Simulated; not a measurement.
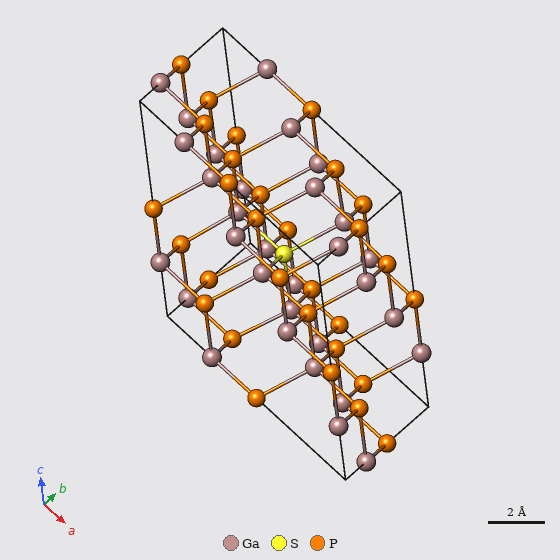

Crystal structure, ball-and-stick style, seen slightly off an axis. The parallelepiped is the supercell. The host is GaP, in a cell of 32 sites, and the cell is neutral.

Question: What kind of defect was put in?

Answer: Sulfur on a phosphorus site (a substitutional impurity). It is bonded to four Ga in a tetrahedral arrangement at about 2.5 Å.

Setup: DFT PBE, scalar-relativistic, plane waves, PAW; an energy cutoff of 420 eV, k-point mesh 2×2×2, Gaussian smearing of 0.02 eV, collinear spins.

Question: Does the calculation give a net moment?

Answer: Yes, a net moment of 0.9 μB per cell in this solution.

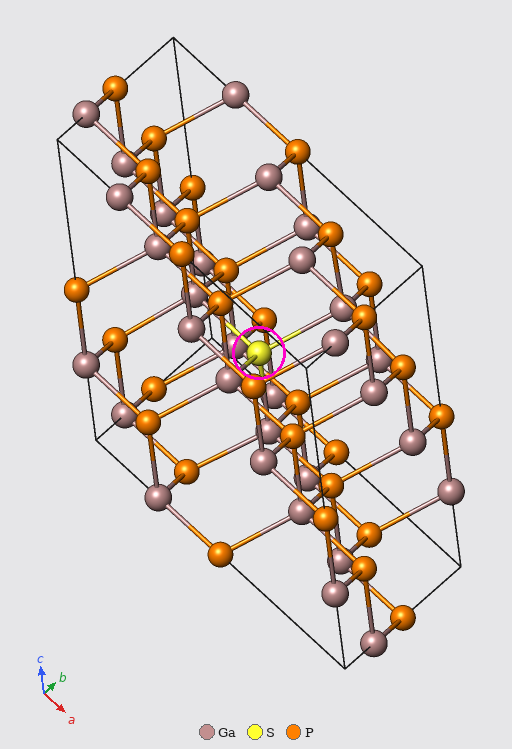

The same cell with a ring at the defect's site.

The atoms were relaxed in the host's cell with the program, DFT PBE, scalar-relativistic, plane waves, PAW.

The PBE relaxation behind this (32 atoms in its input) took 84 s on 8 threads of Arm Neoverse V1, with a peak memory of 2.5 GiB. The machine was shared with other jobs. The program was a development build.
